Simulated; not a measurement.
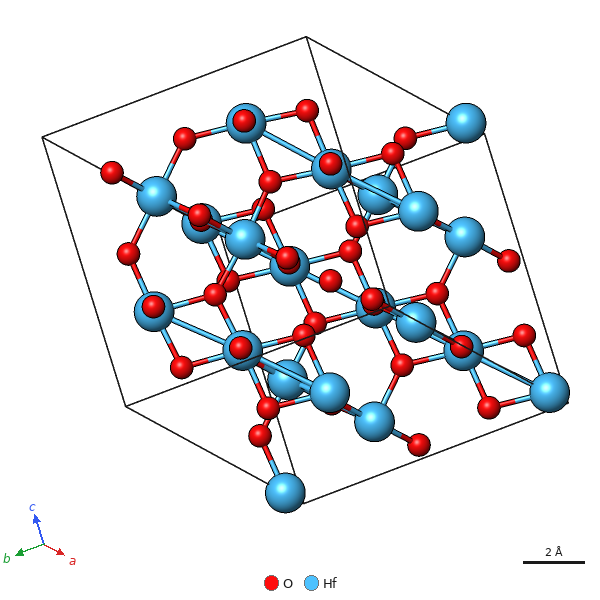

A ball-and-stick picture of a crystal structure, seen from a general direction. The supercell is outlined; an atom on or near a face, edge or corner is repeated at each equivalent position. The host is HfO$_{2}$, in a cell of 48 sites, and the cell is neutral.

**Name the defect and give its surroundings.**

Oxygen on a hafnium site (an antisite). It has no bonds drawn to it. Some metal-metal contacts may not be counted.

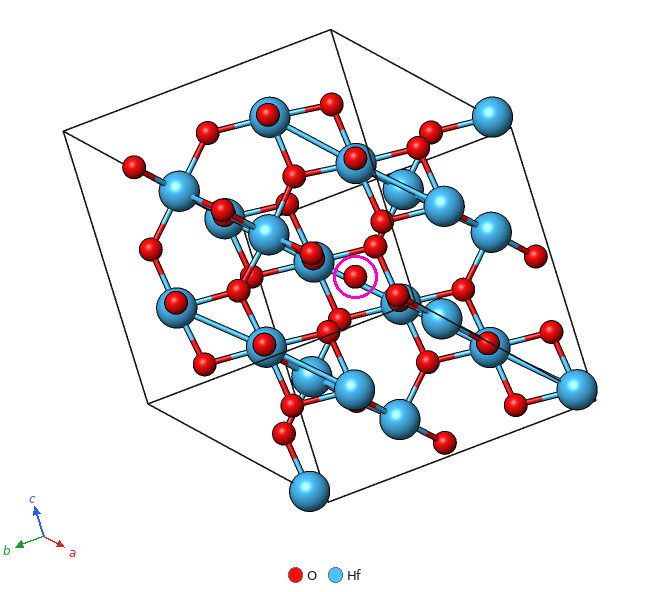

The same cell with a ring at the defect's site.

The atoms were relaxed in the host's cell with DFT PBEsol, scalar-relativistic, plane waves, PAW.

Time and hardware: the PBEsol relaxation behind this (48 atoms in its input) took 3.2 min of wall time on 4 threads of Arm Neoverse V2, with a peak memory of 2.8 GiB. The machine was shared, and the program was a development build.
